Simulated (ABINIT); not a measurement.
# Run report: MgS, phonon bands calculation (part 2 of 4)

The same run, continued: MgS (Fm-3m, 2 atoms in the cell); Kohn-Sham DFT of a periodic cell, PBE, PseudoDojo NC SR PBE v0.4.1 standard, no spin polarisation (ABINIT 10.8.3); cutoff 1088.46 eV, 4×4×4 k-mesh, fixed occupations. The structure derives from an entry of the Crystallography Open Database.

Geometry of the input (Å; fractional positions):
```
0.0000  2.6016  2.6016
2.6016  0.0000  2.6016
2.6016  2.6016  0.0000
S  0.5000  0.5000  0.5000
Mg 0.0000  0.0000  0.0000
```

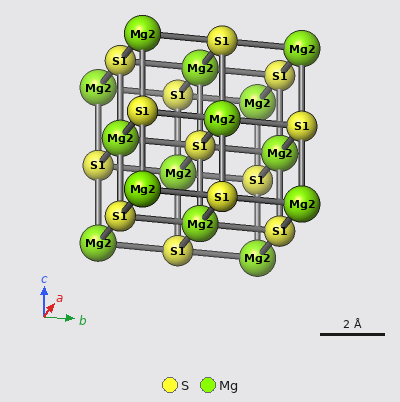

**Figure 1.** The input geometry (ball-and-stick view of the cell 4 times as large as that of the calculation, set on its symmetry axes, seen at an oblique angle; atoms are numbered from 1 in the order of the input). An atom can appear more than once, as a periodic image.

### The program's output, continued
```
     iter   Etot(hartree)      deltaE(h)  residm     vres2
 ETOT  1  -70.491671020475    -7.049E+01 1.537E-01 1.346E+02
 ETOT  2  -70.536485091630    -4.481E-02 1.486E-06 1.570E+01
 ETOT  3  -70.538444727785    -1.960E-03 1.620E-05 1.621E-01
 ETOT  4  -70.538454335819    -9.608E-06 6.207E-08 2.701E-03
 ETOT  5  -70.538454537761    -2.019E-07 6.489E-09 2.676E-04
 ETOT  6  -70.538454590770    -5.301E-08 9.734E-10 2.047E-06
 ETOT  7  -70.538454591014    -2.438E-10 2.890E-12 4.872E-08
 ETOT  8  -70.538454591016    -1.819E-12 2.505E-14 2.154E-10
 ETOT  9  -70.538454591017    -5.826E-13 6.779E-17 8.092E-13
 ETOT 10  -70.538454591018    -1.279E-12 8.759E-19 2.134E-14
 ETOT 11  -70.538454591011     7.120E-12 1.367E-20 8.338E-17

 At SCF step   11       vres2   =  8.34E-17 < tolvrs=  1.00E-15 =>converged.

 Cartesian components of stress tensor (hartree/bohr^3)
  sigma(1 1)= -3.77417205E-05  sigma(3 2)=  0.00000000E+00
  sigma(2 2)= -3.77417205E-05  sigma(3 1)=  0.00000000E+00
  sigma(3 3)= -3.77417205E-05  sigma(2 1)=  0.00000000E+00

--- !ResultsGS
iteration_state: {dtset: 1, }
comment   : Summary of ground state results
lattice_vectors:
- [  0.0000000,   4.9164060,   4.9164060, ]
- [  4.9164060,   0.0000000,   4.9164060, ]
- [  4.9164060,   4.9164060,   0.0000000, ]
lattice_lengths: [   6.95285,    6.95285,    6.95285, ]
lattice_angles: [ 60.000,  60.000,  60.000, ] # degrees, (23, 13, 12)
lattice_volume:   2.3766937E+02
convergence: {deltae:  7.120E-12, res2:  8.338E-17, residm:  1.367E-20, diffor: null, }
etotal    :  -7.05384546E+01
entropy   :   0.00000000E+00
fermie    :   1.53500808E-01
cartesian_stress_tensor: # hartree/bohr^3
- [ -3.77417205E-05,   0.00000000E+00,   0.00000000E+00, ]
- [  0.00000000E+00,  -3.77417205E-05,   0.00000000E+00, ]
- [  0.00000000E+00,   0.00000000E+00,  -3.77417205E-05, ]
pressure_GPa:   1.1104E+00
xred      :
- [  5.0000E-01,   5.0000E-01,   5.0000E-01,  S]
- [  0.0000E+00,   0.0000E+00,   0.0000E+00, Mg]
cartesian_forces: # hartree/bohr
- [ -0.00000000E+00,  -0.00000000E+00,  -0.00000000E+00, ]
- [ -0.00000000E+00,  -0.00000000E+00,  -0.00000000E+00, ]
force_length_stats: {min:   0.00000000E+00, max:   0.00000000E+00, mean:   0.00000000E+00, }
...

 Integrated electronic density in atomic spheres:
 ------------------------------------------------
 Atom  Sphere_radius  Integrated_density
    1        2.00000          3.96583515
    2        2.00000          8.26262145
================================================================================

 ----iterations are completed or convergence reached----

 Mean square residual over all n,k,spin=   40.218E-22; max=  13.669E-21
 reduced coordinates (array xred) for    2 atoms
       0.500000000000      0.500000000000      0.500000000000
       0.000000000000      0.000000000000      0.000000000000
 rms dE/dt=  0.0000E+00; max dE/dt=  0.0000E+00; dE/dt below (all hartree)
    1       0.000000000000      0.000000000000      0.000000000000
    2       0.000000000000      0.000000000000      0.000000000000

 cartesian coordinates (angstrom) at end:
    1      2.60165000001558     2.60165000001558     2.60165000001558
    2      0.00000000000000     0.00000000000000     0.00000000000000

 cartesian forces (hartree/bohr) at end:
    1     -0.00000000000000    -0.00000000000000    -0.00000000000000
    2     -0.00000000000000    -0.00000000000000    -0.00000000000000
 frms,max,avg= 0.0000000E+00 0.0000000E+00   0.000E+00  0.000E+00  0.000E+00 h/b

 cartesian forces (eV/Angstrom) at end:
    1     -0.00000000000000    -0.00000000000000    -0.00000000000000
    2     -0.00000000000000    -0.00000000000000    -0.00000000000000
 frms,max,avg= 0.0000000E+00 0.0000000E+00   0.000E+00  0.000E+00  0.000E+00 e/A
 length scales=  6.952848008548  6.952848008548  6.952848008548 bohr
              =  3.679288714500  3.679288714500  3.679288714500 angstroms
 Fermi (or HOMO) energy (hartree) =   0.15350   Average Vxc (hartree)=  -0.36422
 Eigenvalues (hartree) for nkpt=  10  k points:
 kpt#   1, nband=  8, wtk=  0.09375, kpt= -0.1250 -0.2500  0.0000 (reduced coord)
  -2.59077   -1.36909   -1.36902   -1.36902   -0.28896    0.07217    0.13489    0.13693
 prteigrs : prtvol=0 or 1, do not print more k-points.

--- !EnergyTerms
iteration_state     : {dtset: 1, }
comment             : Components of total free energy in Hartree
kinetic             :  3.78820060561797E+01
hartree             :  2.22111120035876E+01
xc                  : -1.11743187840316E+01
Ewald energy        : -3.83567382362506E+01
psp_core            :  1.22840556978454E+00
local_psp           : -6.57850121277100E+01
non_local_psp       : -1.65439090725704E+01
total_energy        : -7.05384545910108E+01
total_energy_eV     : -1.91944913307059E+03
band_energy         : -1.34523351074981E+01
...

 Cartesian components of stress tensor (hartree/bohr^3)
  sigma(1 1)= -3.77417205E-05  sigma(3 2)=  0.00000000E+00
  sigma(2 2)= -3.77417205E-05  sigma(3 1)=  0.00000000E+00
  sigma(3 3)= -3.77417205E-05  sigma(2 1)=  0.00000000E+00

-Cartesian components of stress tensor (GPa)         [Pressure=  1.1104E+00 GPa]
- sigma(1 1)= -1.11039975E+00  sigma(3 2)=  0.00000000E+00
- sigma(2 2)= -1.11039975E+00  sigma(3 1)=  0.00000000E+00
- sigma(3 3)= -1.11039975E+00  sigma(2 1)=  0.00000000E+00

================================================================================
== DATASET  2 ==================================================================

--- !DatasetInfo
iteration_state: {dtset: 2, }
dimensions: {natom: 2, nkpt: 128, mband: 8, nsppol: 1, nspinor: 1, nspden: 1, mpw: 2883, }
cutoff_energies: {ecut:  40.0, pawecutdg:  -1.0, }
electrons: {nelect:   1.60000000E+01, charge:   0.00000000E+00, occopt:   1.00000000E+00, tsmear:   1.00000000E-02, }
meta: {optdriver: 1, rfelfd: 2, }
...

 mkfilename : getwfk/=0, take file _WFK from output of DATASET   1.

 Exchange-correlation functional for the present dataset will be:
  GGA: Perdew-Burke-Ernzerhof functional - ixc=11
  J.P.Perdew, K.Burke, M.Ernzerhof, PRL 77, 3865 (1996)

 Real(R)+Recip(G) space primitive vectors, cartesian coordinates (Bohr,Bohr^-1):
 R(1)=  0.0000000  4.9164060  4.9164060  G(1)= -0.1017003  0.1017003  0.1017003
 R(2)=  4.9164060  0.0000000  4.9164060  G(2)=  0.1017003 -0.1017003  0.1017003
 R(3)=  4.9164060  4.9164060  0.0000000  G(3)=  0.1017003  0.1017003 -0.1017003
 Unit cell volume ucvol=  2.3766937E+02 bohr^3
 Angles (23,13,12)=  6.00000000E+01  6.00000000E+01  6.00000000E+01 degrees
 setup1 : take into account q-point for computing boxcut.

 getcut: wavevector=  0.0000  0.0000  0.0000  ngfft=  40  40  40
         ecut(hartree)=     40.000   => boxcut(ratio)=   2.02070
--------------------------------------------------------------------------------

 ==>  initialize data related to q vector <==

 The list of irreducible perturbations for this q vector is:
    1)    idir= 1    ipert=   3
    2)    idir= 2    ipert=   3
    3)    idir= 3    ipert=   3

================================================================================

--------------------------------------------------------------------------------
 Perturbation wavevector (in red.coord.)   0.000000  0.000000  0.000000
 Perturbation : derivative vs k along direction   1
 The set of symmetries contains only one element for this perturbation.
 symkpt : not enough symmetry to change the number of k points.

--------------------------------------------------------------------------------

--------------------------------------------------------------------------------

 Initialisation of the first-order wave-functions :
  ireadwf=   0

--- !BeginCycle
iteration_state: {dtset: 2, }
solver: {iscf: -3, nstep: 80, nline: 4, wfoptalg: 0, }
tolerances: {tolwfr: 1.00E-18, }
...

     iter   2DEtotal(Ha)        deltaE(Ha) residm    vres2
-ETOT  1  -21.860537019762     -2.186E+01 1.510E-01 0.000E+00
 ETOT  2  -21.877373103198     -1.684E-02 2.975E-04 0.000E+00
 ETOT  3  -21.877407910962     -3.481E-05 1.110E-06 0.000E+00
 ETOT  4  -21.877408023017     -1.121E-07 5.246E-09 0.000E+00
 ETOT  5  -21.877408023436     -4.195E-10 3.104E-11 0.000E+00
 ETOT  6  -21.877408023438     -1.705E-12 1.916E-13 0.000E+00
 ETOT  7  -21.877408023438     -7.105E-14 1.191E-15 0.000E+00
 ETOT  8  -21.877408023438      0.000E+00 8.183E-18 0.000E+00
 ETOT  9  -21.877408023438     -3.553E-15 9.895E-19 0.000E+00

 At SCF step    9   max residual=  9.90E-19 < tolwfr=  1.00E-18 =>converged.
================================================================================

 ----iterations are completed or convergence reached----

 Mean square residual over all n,k,spin=   48.061E-20; max=  98.952E-20
 dfpt_looppert : ek2=    3.9199046464E+01
          f-sum rule ratio=    1.0004799506E+00
 Expectation of eigenvalue derivatives (hartree) for nkpt= 128  k points:
  (in case of degenerate eigenvalues, averaged derivative)
 kpt#   1, nband=  8, wtk=  0.00781, kpt= -0.1250 -0.2500  0.0000 (reduced coord)
  -0.00001   -0.00009    0.00013    0.00018   -0.02717   -0.08143    0.10770    0.15924
 prteigrs : prtvol=0 or 1, do not print more k-points.

 2DEtotal=   -0.2187740802E+02 Ha. Also 2DEtotal=   -0.595314599787E+03 eV
    (  non-var. 2DEtotal :   -2.1877408022E+01 Ha)

--------------------------------------------------------------------------------
 Perturbation wavevector (in red.coord.)   0.000000  0.000000  0.000000
 Perturbation : derivative vs k along direction   2
 The set of symmetries contains only one element for this perturbation.
 symkpt : not enough symmetry to change the number of k points.

--------------------------------------------------------------------------------

--------------------------------------------------------------------------------

 Initialisation of the first-order wave-functions :
  ireadwf=   0

--- !BeginCycle
iteration_state: {dtset: 2, }
solver: {iscf: -3, nstep: 80, nline: 4, wfoptalg: 0, }
tolerances: {tolwfr: 1.00E-18, }
...

     iter   2DEtotal(Ha)        deltaE(Ha) residm    vres2
-ETOT  1  -21.860537019485     -2.186E+01 1.510E-01 0.000E+00
 ETOT  2  -21.877373102921     -1.684E-02 2.975E-04 0.000E+00
 ETOT  3  -21.877407910684     -3.481E-05 1.110E-06 0.000E+00
 ETOT  4  -21.877408022739     -1.121E-07 5.246E-09 0.000E+00
 ETOT  5  -21.877408023159     -4.195E-10 3.104E-11 0.000E+00
 ETOT  6  -21.877408023160     -1.819E-12 1.916E-13 0.000E+00
 ETOT  7  -21.877408023160      0.000E+00 1.191E-15 0.000E+00
 ETOT  8  -21.877408023160     -2.132E-14 8.183E-18 0.000E+00
 ETOT  9  -21.877408023160     -1.776E-14 9.895E-19 0.000E+00

 At SCF step    9   max residual=  9.90E-19 < tolwfr=  1.00E-18 =>converged.
================================================================================

 ----iterations are completed or convergence reached----

 Mean square residual over all n,k,spin=   48.003E-20; max=  98.952E-20
 dfpt_looppert : ek2=    3.9199046464E+01
          f-sum rule ratio=    1.0004799505E+00
 Expectation of eigenvalue derivatives (hartree) for nkpt= 128  k points:
  (in case of degenerate eigenvalues, averaged derivative)
 kpt#   1, nband=  8, wtk=  0.00781, kpt= -0.1250 -0.2500  0.0000 (reduced coord)
  -0.00003    0.00064    0.00011    0.00009   -0.12660    0.44986    0.07408    0.08674
 prteigrs : prtvol=0 or 1, do not print more k-points.

 2DEtotal=   -0.2187740802E+02 Ha. Also 2DEtotal=   -0.595314599779E+03 eV
    (  non-var. 2DEtotal :   -2.1877408022E+01 Ha)

--------------------------------------------------------------------------------
 Perturbation wavevector (in red.coord.)   0.000000  0.000000  0.000000
 Perturbation : derivative vs k along direction   3
 The set of symmetries contains only one element for this perturbation.
 symkpt : not enough symmetry to change the number of k points.

--------------------------------------------------------------------------------

--------------------------------------------------------------------------------

 Initialisation of the first-order wave-functions :
  ireadwf=   0

--- !BeginCycle
iteration_state: {dtset: 2, }
solver: {iscf: -3, nstep: 80, nline: 4, wfoptalg: 0, }
tolerances: {tolwfr: 1.00E-18, }
...

     iter   2DEtotal(Ha)        deltaE(Ha) residm    vres2
-ETOT  1  -21.860537019208     -2.186E+01 1.510E-01 0.000E+00
 ETOT  2  -21.877373102643     -1.684E-02 2.975E-04 0.000E+00
 ETOT  3  -21.877407910407     -3.481E-05 1.110E-06 0.000E+00
 ETOT  4  -21.877408022462     -1.121E-07 5.246E-09 0.000E+00
 ETOT  5  -21.877408022881     -4.195E-10 3.104E-11 0.000E+00
 ETOT  6  -21.877408022883     -1.773E-12 1.916E-13 0.000E+00
 ETOT  7  -21.877408022883      1.421E-14 1.191E-15 0.000E+00
 ETOT  8  -21.877408022883     -2.132E-14 8.183E-18 0.000E+00
 ETOT  9  -21.877408022883      2.132E-14 9.895E-19 0.000E+00

 At SCF step    9   max residual=  9.90E-19 < tolwfr=  1.00E-18 =>converged.
================================================================================

 ----iterations are completed or convergence reached----

 Mean square residual over all n,k,spin=   48.092E-20; max=  98.952E-20
 dfpt_looppert : ek2=    3.9199046464E+01
          f-sum rule ratio=    1.0004799505E+00
 Expectation of eigenvalue derivatives (hartree) for nkpt= 128  k points:
  (in case of degenerate eigenvalues, averaged derivative)
 kpt#   1, nband=  8, wtk=  0.00781, kpt= -0.1250 -0.2500  0.0000 (reduced coord)
   0.00002   -0.00028   -0.00012   -0.00013    0.07689   -0.18421   -0.09089   -0.12299
 prteigrs : prtvol=0 or 1, do not print more k-points.

 2DEtotal=   -0.2187740802E+02 Ha. Also 2DEtotal=   -0.595314599772E+03 eV
    (  non-var. 2DEtotal :   -2.1877408022E+01 Ha)
================================================================================

 ---- first-order wavefunction calculations are completed ----

 Total localisation tensor (bohr^2) in cartesian coordinates
  WARNING : still subject to testing - especially symmetries.
      direction              matrix element
   alpha     beta       real part   imaginary part
     1        1       1.2468029741    0.0000000000
     1        2       0.6234014870    0.0000000000
     1        3       0.6234014870    0.0000000000
     2        1       0.6234014870    0.0000000000
     2        2       1.2468029741    0.0000000000
     2        3       0.6234014870    0.0000000000
     3        1       0.6234014870    0.0000000000
     3        2       0.6234014870    0.0000000000
     3        3       1.2468029741    0.0000000000

 respfn : d/dk was computed, but no 2DTE, so no DDB output.

================================================================================
== DATASET  3 ==================================================================

--- !DatasetInfo
iteration_state: {dtset: 3, }
dimensions: {natom: 2, nkpt: 128, mband: 8, nsppol: 1, nspinor: 1, nspden: 1, mpw: 2883, }
cutoff_energies: {ecut:  40.0, pawecutdg:  -1.0, }
electrons: {nelect:   1.60000000E+01, charge:   0.00000000E+00, occopt:   1.00000000E+00, tsmear:   1.00000000E-02, }
meta: {optdriver: 1, rfelfd: 3, rfphon: 1, }
...

 mkfilename : getwfk/=0, take file _WFK from output of DATASET   1.
```

The ABINIT run behind this took 4.2 min on 4 MPI ranks of Arm Neoverse V1. The host was shared with other jobs, which can slow a run.
